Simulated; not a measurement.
## Single-point calculation of TaN (part 1 of 3)

TaN (P6₃/mmc, 8 atoms in the cell), computed with DFT PBE+U+J, non-collinear, scalar-relativistic, plane waves, PAW, U = 4 eV, J = 0.9 eV on Ta atom 1 d; U = 4 eV, J = 0.9 eV on Ta atom 2 d; U = 4 eV, J = 0.9 eV on Ta atom 5 d; U = 4 eV, J = 0.9 eV on Ta atom 6 d.

The structure derives from an entry of the Crystallography Open Database. It belongs to a series of runs on one base structure; here: canted directions free.

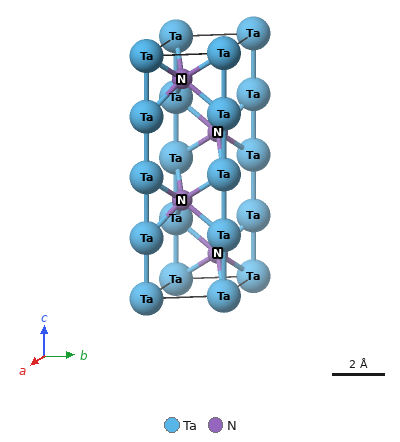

*The input geometry (ball-and-stick view of the cell of the calculation, seen slightly off an axis). An atom can appear more than once, as a periodic image.*

Near neighbours in the periodic cell (some may lie outside the picture): Ta has 6 N at 2.15 Å and 2 Ta at 2.46 Å; N has 6 Ta at 2.15 Å.

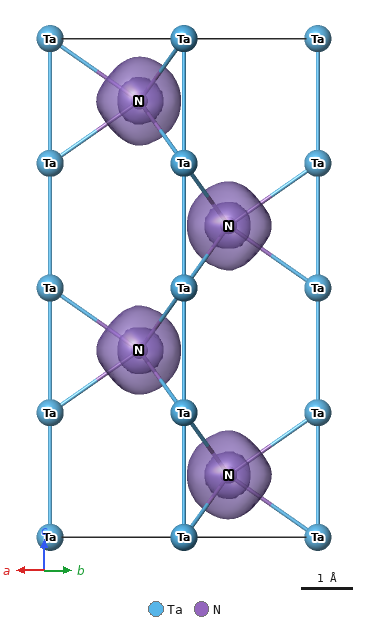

*Isosurface of the electron localisation function at 0.7 (purple), seen along [110]. Core shells and regions of very low density are left out. Sticks mark near contacts. The outline is the calculation cell.*

Profiles from the grid: Ta–N (2.15 Å): the ELF is about 0.15 at the midpoint; no shared pair; the contact is polar. Ta–Ta (2.46 Å): the ELF is about 0.30 at the midpoint (no localised pair between them). The fields are those of the smooth PAW valence density.

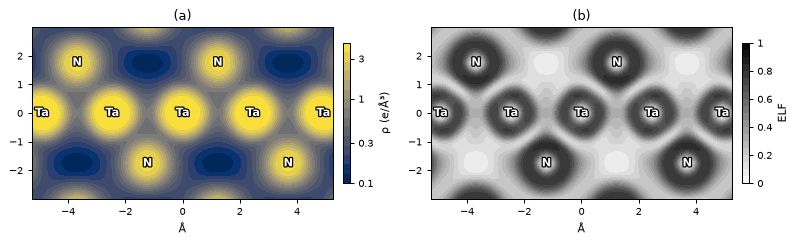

*(a) valence charge density (pseudo); (b) electron localisation function on the (110) plane of the calculation cell.*

Atoms in the plane: Ta and N. Ta–N (2.15 Å): the density is about 0.62 e/Å³ at the midpoint; the ELF is about 0.15 at the midpoint (a polar contact without a shared pair, in a metal). Ta–Ta (2.46 Å): ρ at the midpoint is about 0.61 e/Å³; the ELF is about 0.30 at the midpoint; no localised pair between them. Away from the nuclei the density in this plane falls to 0.1 e/Å³ at its lowest. The strong features right at Ta lie inside the PAW spheres (semicore, d or f shells) and say nothing about bonding.

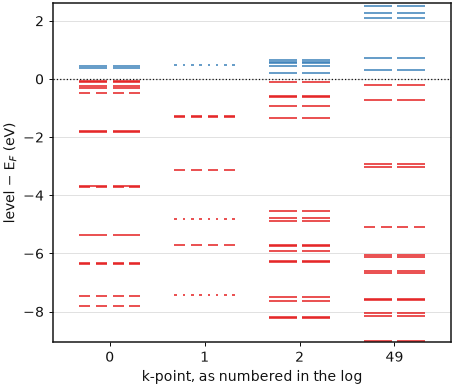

*Kohn–Sham levels near the Fermi level (dotted) at the few k-points that the log prints; levels within 0.02 eV of each other stand side by side.*

The system is metallic on the full mesh.

These pictures come from the run below.

**Input**
```yaml
crystal:
  lattice:
    - [3.04800184, 0.0, 0.0]
    - [-1.52400092, 2.63964703, 0.0]
    - [0.0, 0.0, 9.83599956]
  atoms:
    - { symbol: Ta, position: [0.0, 0.0, 0.0], spin: 2.0, spin_axis: [0.0, 0.0, 1.0] }
    - { symbol: Ta, position: [0.0, 0.0, 0.25], spin: 2.0, spin_axis: [0.866025, 0.0, -0.5] }
    - { symbol: "N", position: [0.3333333333, 0.6666666667, 0.125] }
    - { symbol: "N", position: [0.6666666667, 0.3333333333, 0.375] }
    - { symbol: Ta, position: [0.0, 0.0, 0.5], spin: 2.0, spin_axis: [0.0, 0.0, 1.0] }
    - { symbol: Ta, position: [0.0, 0.0, 0.75], spin: 2.0, spin_axis: [0.866025, 0.0, -0.5] }
    - { symbol: "N", position: [0.3333333333, 0.6666666667, 0.625] }
    - { symbol: "N", position: [0.6666666667, 0.3333333333, 0.875] }
basis:
  ecutwfc: 420
  ecutrho_ratio: 4
kpoints:
  mp_grid: { grid: [7, 7, 2] }
hamiltonian:
  xc: pbe
  hubbard:
    sites:
      - { site: 0, l: d, u: 4.0, j: 0.9, starting_ns: [{ occupation_matrix: s0 }] }
      - { site: 1, l: d, u: 4.0, j: 0.9, starting_ns: [{ occupation_matrix: s1 }] }
      - { site: 4, l: d, u: 4.0, j: 0.9, starting_ns: [{ occupation_matrix: s4 }] }
      - { site: 5, l: d, u: 4.0, j: 0.9, starting_ns: [{ occupation_matrix: s5 }] }
    occupation_matrices:
      s0:
        spinor_matrix:
          - [[0.97, 0.0], [0.0, 0.0], [0.0, 0.0], [0.0, 0.0], [0.0, 0.0], [0.0, 0.0], [0.0, 0.0], [0.0, 0.0], [0.0, 0.0], [0.0, 0.0]]
          - [[0.0, 0.0], [0.48291, 0.0], [0.0, 0.0], [0.0, 0.0], [-0.47485, 0.0], [0.0, 0.0], [0.0, 0.0], [0.0, 0.0], [0.0, 0.0], [0.0, 0.0]]
          - [[0.0, 0.0], [0.0, 0.0], [0.02, 0.0], [0.0, 0.0], [0.0, 0.0], [0.0, 0.0], [0.0, 0.0], [0.0, 0.0], [0.0, 0.0], [0.0, 0.0]]
          - [[0.0, 0.0], [0.0, 0.0], [0.0, 0.0], [0.02, 0.0], [0.0, 0.0], [0.0, 0.0], [0.0, 0.0], [0.0, 0.0], [0.0, 0.0], [0.0, 0.0]]
          - [[0.0, 0.0], [-0.47485, 0.0], [0.0, 0.0], [0.0, 0.0], [0.50709, 0.0], [0.0, 0.0], [0.0, 0.0], [0.0, 0.0], [0.0, 0.0], [0.0, 0.0]]
          - [[0.0, 0.0], [0.0, 0.0], [0.0, 0.0], [0.0, 0.0], [0.0, 0.0], [0.02, 0.0], [0.0, 0.0], [0.0, 0.0], [0.0, 0.0], [0.0, 0.0]]
          - [[0.0, 0.0], [0.0, 0.0], [0.0, 0.0], [0.0, 0.0], [0.0, 0.0], [0.0, 0.0], [0.02, 0.0], [0.0, 0.0], [0.0, 0.0], [0.0, 0.0]]
          - [[0.0, 0.0], [0.0, 0.0], [0.0, 0.0], [0.0, 0.0], [0.0, 0.0], [0.0, 0.0], [0.0, 0.0], [0.02, 0.0], [0.0, 0.0], [0.0, 0.0]]
          - [[0.0, 0.0], [0.0, 0.0], [0.0, 0.0], [0.0, 0.0], [0.0, 0.0], [0.0, 0.0], [0.0, 0.0], [0.0, 0.0], [0.02, 0.0], [0.0, 0.0]]
          - [[0.0, 0.0], [0.0, 0.0], [0.0, 0.0], [0.0, 0.0], [0.0, 0.0], [0.0, 0.0], [0.0, 0.0], [0.0, 0.0], [0.0, 0.0], [0.02, 0.0]]
      s1:
        spinor_matrix:
          - [[0.2575, 0.0], [0.0, 0.0], [0.0, 0.0], [0.0, 0.0], [0.0, 0.0], [0.41136, 0.0], [0.0, 0.0], [0.0, 0.0], [0.0, 0.0], [0.0, 0.0]]
          - [[0.0, 0.0], [0.13573, 0.0], [0.0, 0.0], [0.0, 0.0], [0.11871, 0.0], [0.0, 0.0], [0.20045, 0.0], [0.0, 0.0], [0.0, 0.0], [0.20561, 0.0]]
          - [[0.0, 0.0], [0.0, 0.0], [0.02, 0.0], [0.0, 0.0], [0.0, 0.0], [0.0, 0.0], [0.0, 0.0], [0.0, 0.0], [0.0, 0.0], [0.0, 0.0]]
          - [[0.0, 0.0], [0.0, 0.0], [0.0, 0.0], [0.02, 0.0], [0.0, 0.0], [0.0, 0.0], [0.0, 0.0], [0.0, 0.0], [0.0, 0.0], [0.0, 0.0]]
          - [[0.0, 0.0], [0.11871, 0.0], [0.0, 0.0], [0.0, 0.0], [0.14177, 0.0], [0.0, 0.0], [0.20561, 0.0], [0.0, 0.0], [0.0, 0.0], [0.21092, 0.0]]
          - [[0.41136, 0.0], [0.0, 0.0], [0.0, 0.0], [0.0, 0.0], [0.0, 0.0], [0.7325, 0.0], [0.0, 0.0], [0.0, 0.0], [0.0, 0.0], [0.0, 0.0]]
          - [[0.0, 0.0], [0.20045, 0.0], [0.0, 0.0], [0.0, 0.0], [0.20561, 0.0], [0.0, 0.0], [0.36718, 0.0], [0.0, 0.0], [0.0, 0.0], [0.35613, 0.0]]
          - [[0.0, 0.0], [0.0, 0.0], [0.0, 0.0], [0.0, 0.0], [0.0, 0.0], [0.0, 0.0], [0.0, 0.0], [0.02, 0.0], [0.0, 0.0], [0.0, 0.0]]
          - [[0.0, 0.0], [0.0, 0.0], [0.0, 0.0], [0.0, 0.0], [0.0, 0.0], [0.0, 0.0], [0.0, 0.0], [0.0, 0.0], [0.02, 0.0], [0.0, 0.0]]
          - [[0.0, 0.0], [0.20561, 0.0], [0.0, 0.0], [0.0, 0.0], [0.21092, 0.0], [0.0, 0.0], [0.35613, 0.0], [0.0, 0.0], [0.0, 0.0], [0.38532, 0.0]]
      s4:
        spinor_matrix:
          - [[0.97, 0.0], [0.0, 0.0], [0.0, 0.0], [0.0, 0.0], [0.0, 0.0], [0.0, 0.0], [0.0, 0.0], [0.0, 0.0], [0.0, 0.0], [0.0, 0.0]]
          - [[0.0, 0.0], [0.48291, 0.0], [0.0, 0.0], [0.0, 0.0], [-0.47485, 0.0], [0.0, 0.0], [0.0, 0.0], [0.0, 0.0], [0.0, 0.0], [0.0, 0.0]]
          - [[0.0, 0.0], [0.0, 0.0], [0.02, 0.0], [0.0, 0.0], [0.0, 0.0], [0.0, 0.0], [0.0, 0.0], [0.0, 0.0], [0.0, 0.0], [0.0, 0.0]]
          - [[0.0, 0.0], [0.0, 0.0], [0.0, 0.0], [0.02, 0.0], [0.0, 0.0], [0.0, 0.0], [0.0, 0.0], [0.0, 0.0], [0.0, 0.0], [0.0, 0.0]]
          - [[0.0, 0.0], [-0.47485, 0.0], [0.0, 0.0], [0.0, 0.0], [0.50709, 0.0], [0.0, 0.0], [0.0, 0.0], [0.0, 0.0], [0.0, 0.0], [0.0, 0.0]]
          - [[0.0, 0.0], [0.0, 0.0], [0.0, 0.0], [0.0, 0.0], [0.0, 0.0], [0.02, 0.0], [0.0, 0.0], [0.0, 0.0], [0.0, 0.0], [0.0, 0.0]]
          - [[0.0, 0.0], [0.0, 0.0], [0.0, 0.0], [0.0, 0.0], [0.0, 0.0], [0.0, 0.0], [0.02, 0.0], [0.0, 0.0], [0.0, 0.0], [0.0, 0.0]]
          - [[0.0, 0.0], [0.0, 0.0], [0.0, 0.0], [0.0, 0.0], [0.0, 0.0], [0.0, 0.0], [0.0, 0.0], [0.02, 0.0], [0.0, 0.0], [0.0, 0.0]]
          - [[0.0, 0.0], [0.0, 0.0], [0.0, 0.0], [0.0, 0.0], [0.0, 0.0], [0.0, 0.0], [0.0, 0.0], [0.0, 0.0], [0.02, 0.0], [0.0, 0.0]]
          - [[0.0, 0.0], [0.0, 0.0], [0.0, 0.0], [0.0, 0.0], [0.0, 0.0], [0.0, 0.0], [0.0, 0.0], [0.0, 0.0], [0.0, 0.0], [0.02, 0.0]]
      s5:
        spinor_matrix:
          - [[0.2575, 0.0], [0.0, 0.0], [0.0, 0.0], [0.0, 0.0], [0.0, 0.0], [0.41136, 0.0], [0.0, 0.0], [0.0, 0.0], [0.0, 0.0], [0.0, 0.0]]
          - [[0.0, 0.0], [0.13573, 0.0], [0.0, 0.0], [0.0, 0.0], [0.11871, 0.0], [0.0, 0.0], [0.20045, 0.0], [0.0, 0.0], [0.0, 0.0], [0.20561, 0.0]]
          - [[0.0, 0.0], [0.0, 0.0], [0.02, 0.0], [0.0, 0.0], [0.0, 0.0], [0.0, 0.0], [0.0, 0.0], [0.0, 0.0], [0.0, 0.0], [0.0, 0.0]]
          - [[0.0, 0.0], [0.0, 0.0], [0.0, 0.0], [0.02, 0.0], [0.0, 0.0], [0.0, 0.0], [0.0, 0.0], [0.0, 0.0], [0.0, 0.0], [0.0, 0.0]]
          - [[0.0, 0.0], [0.11871, 0.0], [0.0, 0.0], [0.0, 0.0], [0.14177, 0.0], [0.0, 0.0], [0.20561, 0.0], [0.0, 0.0], [0.0, 0.0], [0.21092, 0.0]]
          - [[0.41136, 0.0], [0.0, 0.0], [0.0, 0.0], [0.0, 0.0], [0.0, 0.0], [0.7325, 0.0], [0.0, 0.0], [0.0, 0.0], [0.0, 0.0], [0.0, 0.0]]
          - [[0.0, 0.0], [0.20045, 0.0], [0.0, 0.0], [0.0, 0.0], [0.20561, 0.0], [0.0, 0.0], [0.36718, 0.0], [0.0, 0.0], [0.0, 0.0], [0.35613, 0.0]]
          - [[0.0, 0.0], [0.0, 0.0], [0.0, 0.0], [0.0, 0.0], [0.0, 0.0], [0.0, 0.0], [0.0, 0.0], [0.02, 0.0], [0.0, 0.0], [0.0, 0.0]]
          - [[0.0, 0.0], [0.0, 0.0], [0.0, 0.0], [0.0, 0.0], [0.0, 0.0], [0.0, 0.0], [0.0, 0.0], [0.0, 0.0], [0.02, 0.0], [0.0, 0.0]]
          - [[0.0, 0.0], [0.20561, 0.0], [0.0, 0.0], [0.0, 0.0], [0.21092, 0.0], [0.0, 0.0], [0.35613, 0.0], [0.0, 0.0], [0.0, 0.0], [0.38532, 0.0]]
    ns_hold: { iters: 8 }
scf:
  occupations: { method: gaussian, width: 0.05 }
  lower_state_search: "off"
  max_iter: 150
output:
  forces: true
  stress: true
  eigenvalues: true
  populations: true
  hubbard:
    sites:
      - { site: 0, l: d }
      - { site: 1, l: d }
      - { site: 4, l: d }
      - { site: 5, l: d }
  write_density: true
  write_potential: true
  elf: true
  volumetric_format: npy
magnetization:
  noncollinear: true
  spin_orbit: false
```

Launch command:
```bash
dft run input.yaml --threads 4 --pin off --max-ram 6144MiB --backend cpu --events-out ev --progress --plain --runs-dir out
```

**What the program printed**
```
Ta: projections on atomic orbitals take those of the free atom [Kr 4d10 4f14] 5s2 5p6 5d3 6s2, of charge +0.00 (hamiltonian.pseudopotentials.projection_atoms); the dataset's partial waves leave at most 6.0e-5 of an orbital's norm unspanned inside its sphere
N: projections on atomic orbitals take those of the free atom [He] 2s2 2p3, of charge +0.00 (hamiltonian.pseudopotentials.projection_atoms); the dataset's partial waves leave at most 9.3e-9 of an orbital's norm unspanned inside its sphere
Engine: dft, aarch64-unknown-linux-gnu
Pseudopotentials: kind: paw
Pseudopotential: Ta, paw, valence charge 13, recommended cutoff 420 eV (normal), Ta.paw
Pseudopotential: N, paw, valence charge 5, recommended cutoff 420 eV (normal), N.paw
Functional definition: PBE
  parameter kappa = 0.804
  parameter beta = 0.06672455060314922
  exchange = pbe_x(kappa = kappa, mu = beta*pi^2/3)
  correlation = pbe_c(beta = beta)
Crystal: 8 atoms, lattice volume = 79.137 Å³
Basis set: ecut = 420 eV, 1557 PW (Γ), exchange–correlation on 48×48×144 points (8 copies of the dense FFT grid, shifted against one another)
Bands: 88, of which v1, the nominal top of the filled ones, is band 72 counted from 1 (71 counted from 0)
Symmetry: 4 space group operations
Magnetic group: BNS 2.4 (UNI 4), of the structure as read, at distance tolerance 4.3e-5 Å
k-points: 50 of 98
Non-local potential: Ta, projectors of the file, l = 0: 3, l = 1: 2, l = 2: 2, l = 3: 1
Non-local potential: N, projectors of the file, l = 0: 2, l = 1: 2, l = 2: 1
PAW form: soft (Blöchl's): semilocal exchange-correlation on the pseudo side does not see the compensation charge
PAW one-centre angular grid: Ta, 590 points (default); XC on 64 Gauss nodes
PAW one-centre angular grid: N, 110 points (default); XC on 64 Gauss nodes
Initial density: superposition of atomic densities (chi_scale 0.1, normalization cell, long waves kept (reshape's long-wave potential 0.00 eV rms))
Starting moments: Σ|m| = 8 μB on 4 of 8 sites
Initial wavefunctions: pseudopotential atomic-orbital guess
Functional: x = pbe(κ = 0.804, μ = 0.2195149727645171), c = pbe(β = 0.06672455060314922)
```

Time and hardware: the run behind this (8 atoms in its input) took 2.2 min (wall time) on 4 threads of Arm Neoverse V2, with a peak memory of 1 GiB. The host was shared, so the time is rough. The program was a development build.
